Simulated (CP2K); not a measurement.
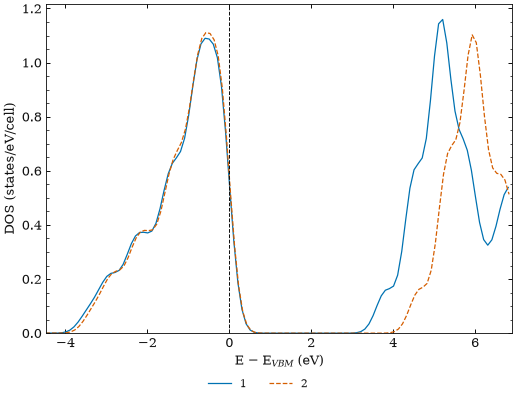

Total densities of states of rocksalt NaH, space group Fm-3m (No. 225), 2 atoms in the primitive cell (cubic a = 4.880 Å), by two methods on the same cell. The DOS curves are built from the levels of the k mesh with Gaussians 0.55 eV wide, which also blur the band edges; ripples of that width can come from the mesh. Each is counted from its own valence-band top.

> Which curve is which? The methods: PBEsol, r2SCAN.

1 is PBEsol; 2 is r2SCAN. PBEsol gives a gap of 3.55 eV and r2SCAN gives a gap of 4.35 eV.

Settings. PBEsol: POTENTIAL_UZH Na GTH-PBE-q9, H GTH-PBE-q1; TZVP-MOLOPT-PBE-GTH basis, no spin polarisation, no spin-orbit coupling, 9×9×9 k mesh, Fermi-Dirac smearing of 0.1 eV (CP2K). r2SCAN: POTENTIAL_UZH Na GTH-SCAN-q9, H GTH-SCAN-q1; TZVP-MOLOPT-SCAN-GTH basis, no spin polarisation, no spin-orbit coupling, 9×9×9 k mesh, Fermi-Dirac smearing of 0.05 eV (CP2K).

Gaps are the smallest over all k points computed. The mesh misses the band edges, which the band path finds closer together. The basis of atomic orbitals isn't converged, which shifts gaps and empty levels. LDA, GGA and most meta-GGA functionals understate gaps. PBEsol: the potentials were made for another functional.

Wall-clock times with 2 atoms in the input: PBEsol band structure, 56 s; r2SCAN band structure, 69 s. They ran on one thread of Intel Xeon Platinum 8259CL (Skylake/Cascade Lake). Launch command: `OMP_NUM_THREADS=1 cp2k.psmp -i nah_bands.inp -o nah_bands.out`. Each time covers all that its run computed. The hosts were shared with other jobs, which can slow a run.
